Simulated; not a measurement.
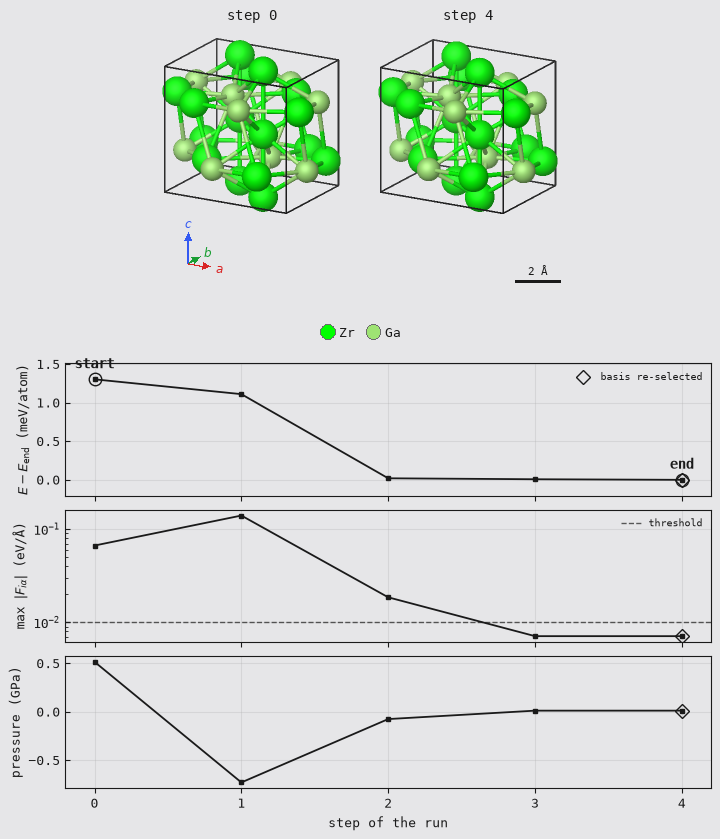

First and last geometry of a relaxation of a crystal of Zr₅Ga₃ (built on the database_193 type), with the history of the run. A ball-and-stick model of the cell of the calculation, seen slightly off an axis.

Case: structure listed in a database for this formula (P6_3/mcm, No. 193).

These are results of DFT PBE, scalar-relativistic, plane waves, PAW, not measurements.

The input:
```yaml
crystal:
  lattice:
    - [8.089997506, 0.0, 0.0]
    - [-4.044998753, 7.0061433567, 0.0]
    - [0.0, 0.0, 5.76959481]
  atoms:
    - { symbol: Zr, position: [0.33333333, 0.66666667, 0.5] }
    - { symbol: Zr, position: [0.66666667, 0.33333333, 0.5] }
    - { symbol: Zr, position: [0.66666667, 0.33333333, 0.0] }
    - { symbol: Zr, position: [0.33333333, 0.66666667, 0.0] }
    - { symbol: Zr, position: [0.7573328, 0.0, 0.25] }
    - { symbol: Zr, position: [0.0, 0.7573328, 0.25] }
    - { symbol: Zr, position: [0.2426672, 0.2426672, 0.25] }
    - { symbol: Zr, position: [0.2426672, 0.0, 0.75] }
    - { symbol: Zr, position: [0.0, 0.2426672, 0.75] }
    - { symbol: Zr, position: [0.7573328, 0.7573328, 0.75] }
    - { symbol: Ga, position: [0.39247542, 0.0, 0.25] }
    - { symbol: Ga, position: [0.0, 0.39247542, 0.25] }
    - { symbol: Ga, position: [0.60752458, 0.60752458, 0.25] }
    - { symbol: Ga, position: [0.60752458, 0.0, 0.75] }
    - { symbol: Ga, position: [0.0, 0.60752458, 0.75] }
    - { symbol: Ga, position: [0.39247542, 0.39247542, 0.75] }
basis:
  ecutwfc: 420
kpoints:
  mp_grid: { grid: [6, 6, 8] }
hamiltonian:
  xc: pbe
scf:
  occupations: { method: gaussian, width: 0.1 }
output:
  forces: true
  stress: true
  eigenvalues: true
relax:
  adjacent_minimum: "off"
  f_tol: 0.01
  max_steps: 80
  cell: { stress_tol: 0.05 }
```

Run as
```bash
dft run input.yaml --threads 1 --pin off --max-ram 2560MiB --backend cpu --events-out ev --progress --plain --runs-dir out
```

Read the history and describe the run.

Answer. It converged. After 3 accepted moves (4 points after the start) the energy has fallen by 1.3 meV per atom. The largest force component goes from 0.067 to 0.0071 eV/Å. Pressure: 0.52 GPa at the start and 0.01 GPa at the end. At 1 point the geometry stayed and the basis and grid were re-selected for the new cell (energy shift of less than 0.05 meV per atom at most each time). The largest moves relative to the cell, 0.007 Å, are those of Zr5, Zr6, Zr7, Zr8, Zr9 and Zr10. Zr5 goes along +a. Largest moves by element: Zr 0.007 Å, Ga 0.003 Å. The drawn cell changes as follows: a = b 8.090 → 8.137 Å (+0.6 %), c 5.770 → 5.714 Å (−1.0 %); the volume changes by +0.2 %. Some distances before and after: Zr1–Zr4 2.885 → 2.857 Å, Zr10–Ga16 2.952 → 2.979 Å, Zr10–Ga13 3.129 → 3.107 Å, Zr5–Zr10 3.489 → 3.469 Å. The space group stays P6_3/mcm (No. 193).

The PBE cell relaxation behind this (16 atoms in its input) took 7.2 min on one thread of Arm Neoverse V2, with a peak memory of 1.2 GiB. The host was shared, and the program was a development build.
